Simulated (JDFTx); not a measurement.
# Geometry relaxation, with input and output: Be (part 2 of 2)

Be (2 atoms in the cell); Kohn-Sham DFT of a periodic cell, PBE with D2, PseudoDojo-SR-PBE-0.5-standard, no spin polarisation (JDFTx 1.7.0 (patched build)); cutoff 1197.3 eV, 13×13×8 k-mesh, fermi-dirac of 0.05 eV. The structure derives from an entry of the Crystallography Open Database.

**Output, continued**
```
-------- Electronic minimization -----------
Will mix electronic density at each iteration.
	FillingsUpdate:  mu: +0.325267645  nElectrons: 8.000000
	FillingsUpdate:  mu: +0.325440137  nElectrons: 8.000000
SCF: Cycle:  0   F: -27.919150607900963   dF: -4.036e-06   |Residual|: 1.467e-04   |deigs|: 3.267e-05
	FillingsUpdate:  mu: +0.325437676  nElectrons: 8.000000
SCF: Cycle:  1   F: -27.919150631061981   dF: -2.316e-08   |Residual|: 7.687e-05   |deigs|: 1.681e-05
	FillingsUpdate:  mu: +0.325434867  nElectrons: 8.000000
SCF: Cycle:  2   F: -27.919150648000620   dF: -1.694e-08   |Residual|: 7.061e-06   |deigs|: 6.588e-05
	FillingsUpdate:  mu: +0.325434645  nElectrons: 8.000000
SCF: Cycle:  3   F: -27.919150648211996   dF: -2.114e-10   |Residual|: 1.901e-06   |deigs|: 3.002e-05
	FillingsUpdate:  mu: +0.325434593  nElectrons: 8.000000
SCF: Cycle:  4   F: -27.919150648277743   dF: -6.575e-11   |Residual|: 4.189e-07   |deigs|: 2.395e-05
SCF: Converged (|Delta E|<1.000000e-09 for 2 iters).

Setting wave functions to eigenvectors of Hamiltonian
# Lattice vectors:
R =
[      4.25259     -2.12629            0  ]
[            0      3.68285            0  ]
[            0            0      6.66026  ]
unit cell volume = 104.311

# Strain tensor in Cartesian coordinates:
[   -0.0152835            0            0  ]
[            0   -0.0152835            0  ]
[            0            0   -0.0166679  ]

# Stress tensor in Cartesian coordinates [Eh/a0^3]:
[   1.5443e-06            0            0  ]
[            0   1.5443e-06            0  ]
[            0            0 -4.75829e-07  ]

# Ionic positions in lattice coordinates:
ion Be   0.666666666666667   0.333333333333333   0.750000000000000 1
ion Be   0.333333333333333   0.666666666666667   0.250000000000000 1

# Forces in Cartesian coordinates:
force Be   0.000000000000000   0.000000000000000  -0.000000000000000 1
force Be  -0.000000000000000  -0.000000000000000  -0.000000000000000 1

# Energy components:
   Eewald =      -12.3651710638141275
       EH =        4.1805467311274311
     Eloc =      -14.5387664970361463
      Enl =      -17.7486256154182485
     EvdW =       -0.0098566561452200
      Exc =       -4.9160801696190184
       KE =       17.4788416281128676
-------------------------------------
     Etot =      -27.9191116427924655
       TS =        0.0000390054852784
-------------------------------------
        F =      -27.9191506482777427

LatticeMinimize: Iter:   3  F: -27.919150648277743  |grad|_K:  4.875e-05  alpha:  1.000e+00  linmin: -8.927e-01

#--- Lowdin population analysis ---
# oxidation-state Be +0.742 +0.742

-------- Electronic minimization -----------
Will mix electronic density at each iteration.
	FillingsUpdate:  mu: +0.325434593  nElectrons: 8.000000
	FillingsUpdate:  mu: +0.325503180  nElectrons: 8.000000
SCF: Cycle:  0   F: -27.919150632851029   dF: -2.889e-08   |Residual|: 1.129e-05   |deigs|: 8.226e-06
	FillingsUpdate:  mu: +0.325503054  nElectrons: 8.000000
SCF: Cycle:  1   F: -27.919150670609032   dF: -3.776e-08   |Residual|: 1.682e-05   |deigs|: 1.950e-05
	FillingsUpdate:  mu: +0.325502984  nElectrons: 8.000000
SCF: Cycle:  2   F: -27.919150671010261   dF: -4.012e-10   |Residual|: 1.498e-05   |deigs|: 6.517e-06
	FillingsUpdate:  mu: +0.325502496  nElectrons: 8.000000
SCF: Cycle:  3   F: -27.919150671156864   dF: -1.466e-10   |Residual|: 4.384e-06   |deigs|: 4.362e-06
SCF: Converged (|Delta E|<1.000000e-09 for 2 iters).

Setting wave functions to eigenvectors of Hamiltonian
# Lattice vectors:
R =
[      4.25205     -2.12602            0  ]
[            0      3.68238            0  ]
[            0            0      6.66055  ]
unit cell volume = 104.289

# Strain tensor in Cartesian coordinates:
[   -0.0154084            0            0  ]
[            0   -0.0154084            0  ]
[            0            0   -0.0166252  ]

# Stress tensor in Cartesian coordinates [Eh/a0^3]:
[  9.53264e-08            0            0  ]
[            0  9.53264e-08            0  ]
[            0            0 -5.36061e-08  ]

# Ionic positions in lattice coordinates:
ion Be   0.666666666666667   0.333333333333333   0.750000000000000 1
ion Be   0.333333333333333   0.666666666666667   0.250000000000000 1

# Forces in Cartesian coordinates:
force Be  -0.000000000000000   0.000000000000000  -0.000000000000000 1
force Be  -0.000000000000000   0.000000000000000  -0.000000000000000 1

# Energy components:
   Eewald =      -12.3660612502609268
       EH =        4.1802888390644570
     Eloc =      -14.5377628869972195
      Enl =      -17.7486533613443136
     EvdW =       -0.0098595605344471
      Exc =       -4.9161670916598172
       KE =       17.4791034020558875
-------------------------------------
     Etot =      -27.9191119096763778
       TS =        0.0000387614804859
-------------------------------------
        F =      -27.9191506711568636

LatticeMinimize: Iter:   4  F: -27.919150671156864  |grad|_K:  3.164e-06  alpha:  1.000e+00  linmin: -9.901e-01

#--- Lowdin population analysis ---
# oxidation-state Be +0.742 +0.742

-------- Electronic minimization -----------
Will mix electronic density at each iteration.
	FillingsUpdate:  mu: +0.325502496  nElectrons: 8.000000
	FillingsUpdate:  mu: +0.325505648  nElectrons: 8.000000
SCF: Cycle:  0   F: -27.919150671058826   dF: -8.586e-11   |Residual|: 7.912e-07   |deigs|: 1.989e-06
	FillingsUpdate:  mu: +0.325505644  nElectrons: 8.000000
SCF: Cycle:  1   F: -27.919150671246502   dF: -1.877e-10   |Residual|: 1.023e-06   |deigs|: 1.241e-05
SCF: Converged (|Delta E|<1.000000e-09 for 2 iters).

Setting wave functions to eigenvectors of Hamiltonian
# Lattice vectors:
R =
[      4.25202     -2.12601            0  ]
[            0      3.68235            0  ]
[            0            0      6.66058  ]
unit cell volume = 104.288

# Strain tensor in Cartesian coordinates:
[   -0.0154158            0            0  ]
[            0   -0.0154158            0  ]
[            0            0   -0.0166207  ]

# Stress tensor in Cartesian coordinates [Eh/a0^3]:
[  2.01963e-09            0            0  ]
[            0  2.01963e-09            0  ]
[            0            0  8.42267e-09  ]

# Ionic positions in lattice coordinates:
ion Be   0.666666666666667   0.333333333333333   0.750000000000000 1
ion Be   0.333333333333333   0.666666666666667   0.250000000000000 1

# Forces in Cartesian coordinates:
force Be  -0.000000000000000  -0.000000000000000   0.000000000000000 1
force Be   0.000000000000000  -0.000000000000000   0.000000000000000 1

# Energy components:
   Eewald =      -12.3661065847611553
       EH =        4.1802750109751790
     Eloc =      -14.5377105240183333
      Enl =      -17.7486542543508108
     EvdW =       -0.0098597040094880
      Exc =       -4.9161713112462886
       KE =       17.4791154397142137
-------------------------------------
     Etot =      -27.9191119276966830
       TS =        0.0000387435498204
-------------------------------------
        F =      -27.9191506712465021

LatticeMinimize: Iter:   5  F: -27.919150671246502  |grad|_K:  1.939e-07  alpha:  1.000e+00  linmin:  7.773e-02
LatticeMinimize: Converged (|Delta F|<1.000000e-06 for 2 iters).

#--- Lowdin population analysis ---
# oxidation-state Be +0.742 +0.742

Dumping 'run.eigStats' ...
	eMin: -3.341045 at state 0 ( [ +0.000000 +0.000000 +0.000000 ] spin 0 )
	HOMO: +0.322902 at state 70 ( [ +0.153846 +0.230769 +0.000000 ] spin 0 )
	mu  : +0.325506
	LUMO: +0.328240 at state 75 ( [ +0.153846 +0.307692 +0.000000 ] spin 0 )
	eMax: +1.057023 at state 10 ( [ +0.000000 +0.153846 +0.000000 ] spin 0 )
	HOMO-LUMO gap: +0.005338
	Optical gap  : +0.045563 at state 103 ( [ +0.307692 +0.307692 +0.375000 ] spin 0 )
Done!
```

**Trajectory as extended XYZ (Å, eV, eV/Å), 6 frames, from step=0 to step=5**
```
2
Lattice="2.2853 0.0000 0.0000 -1.1427 1.9791 0.0000 0.0000 0.0000 3.5842" Properties=species:S:1:pos:R:3:forces:R:3 step=0 energy=-759.70515
Be    1.1426    0.6597    2.6882    0.0000   0.0000   0.0000
Be    0.0000    1.3194    0.8961    0.0000   0.0000   0.0000
2
Lattice="2.2796 0.0000 0.0000 -1.1398 1.9742 0.0000 0.0000 0.0000 3.5730" Properties=species:S:1:pos:R:3:forces:R:3 step=1 energy=-759.70939
Be    1.1398    0.6581    2.6798    0.0000   0.0000   0.0000
Be    0.0000    1.3161    0.8933    0.0000   0.0000   0.0000
2
Lattice="2.2522 0.0000 0.0000 -1.1261 1.9505 0.0000 0.0000 0.0000 3.5212" Properties=species:S:1:pos:R:3:forces:R:3 step=2 energy=-759.71875
Be    1.1261    0.6502    2.6409    0.0000   0.0000   0.0000
Be    0.0000    1.3003    0.8803    0.0000   0.0000   0.0000
2
Lattice="2.2504 0.0000 0.0000 -1.1252 1.9489 0.0000 0.0000 0.0000 3.5245" Properties=species:S:1:pos:R:3:forces:R:3 step=3 energy=-759.71879
Be    1.1252    0.6496    2.6433    0.0000   0.0000   0.0000
Be    0.0000    1.2993    0.8811    0.0000   0.0000   0.0000
2
Lattice="2.2501 0.0000 0.0000 -1.1250 1.9486 0.0000 0.0000 0.0000 3.5246" Properties=species:S:1:pos:R:3:forces:R:3 step=4 energy=-759.71879
Be    1.1250    0.6495    2.6435    0.0000   0.0000   0.0000
Be    0.0000    1.2991    0.8812    0.0000   0.0000   0.0000
2
Lattice="2.2501 0.0000 0.0000 -1.1250 1.9486 0.0000 0.0000 0.0000 3.5246" Properties=species:S:1:pos:R:3:forces:R:3 step=5 energy=-759.71879
Be    1.1250    0.6495    2.6435    0.0000   0.0000   0.0000
Be    0.0000    1.2991    0.8812    0.0000   0.0000   0.0000
```

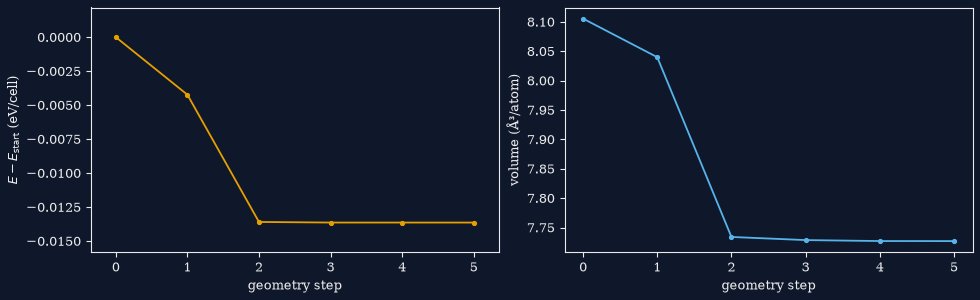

*Progress of the relaxation, step by step (steps are counted from 0).*

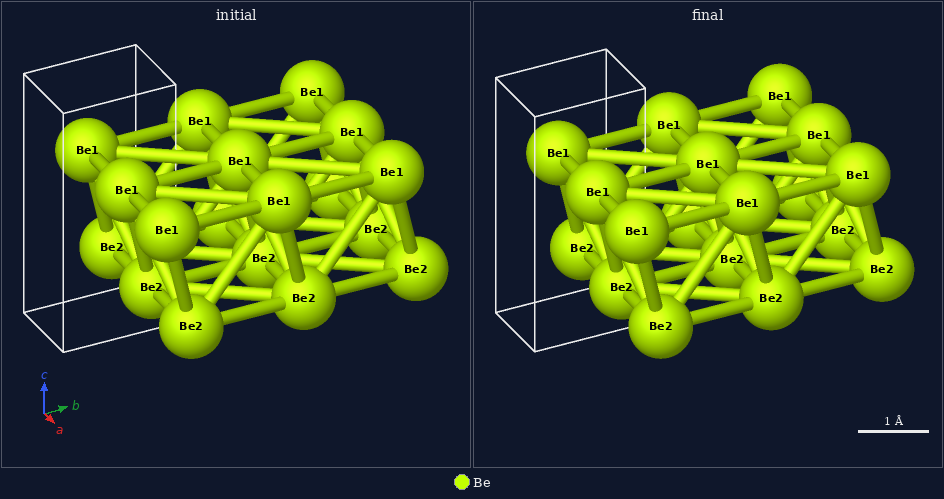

*Before (left) and after (right) the relaxation, at one scale (ball-and-stick view of the cell of the calculation, repeated 3 × 3 × 1, seen slightly off an axis).*

The atoms keep their places relative to the cell (all moves are under 0.005 Å). The drawn cell changes as follows: a = b 2.285 → 2.250 Å (−1.5 %), c 3.584 → 3.525 Å (−1.7 %); the volume changes by −4.7 %. Among the contacts that change: Be1–Be2 2.225 → 2.189 Å, Be1–Be1 2.285 → 2.250 Å. The space group stays P6_3/mmc (No. 194). After 5 geometry steps the energy has fallen by 13.6 meV per cell of the calculation. All forces vanish by symmetry, so only the cell relaxes. (Atoms are counted from 1 in the order of the input.)

This output came from the following input.

**Input file**
```
include Be.lattice
coords-type Lattice
include Be.ionpos

ion-species pseudo/Be.upf
elec-cutoff 44 352
elec-ex-corr gga-PBE
van-der-waals
kpoint-folding 13 13 8
elec-smearing Fermi 0.0018374661
elec-n-bands 9
electronic-SCF nIterations 100 energyDiffThreshold 1e-09
electronic-minimize nIterations 30 energyDiffThreshold 1e-7
forces-output-coords Cartesian
lattice-minimize nIterations 40 energyDiffThreshold 1e-6

dump-name run.$VAR
dump End Ecomponents EigStats BandEigs Kpoints Forces Stress
```

**File Be.lattice**
```
lattice \
    4.3185911126    -2.1592955563     0.0000000000 \
    0.0000000000     3.7400096121     0.0000000000 \
    0.0000000000     0.0000000000     6.7731563759
```

**File Be.ionpos**
```
ion Be     0.6666666667     0.3333333333     0.7500000000 1
ion Be     0.3333333333     0.6666666667     0.2500000000 1
```

Run as:
```bash
jdftx -c 1 -i Be.in -o Be.out
```

**Key numbers**

- outcome: converged
- space group (tolerance 0.01 Å): P6₃/mmc (194)
- electrons treated: 8
- free energy: −759.7188 eV
- Fermi energy: 8.857 eV
- gap on the k-point mesh: none (metallic)
- pressure: 0.00 GPa
- final volume: 15.45 Å³
- largest force (length of the vector) at the end: under 0.001 eV/Å
- final cell: a = 2.250 Å, b = 2.250 Å, c = 3.525 Å, α = 90.00°, β = 90.00°, γ = 120.00°
- hardware: 1 thread of Arm Neoverse V2, 24 GiB of memory available, shared host
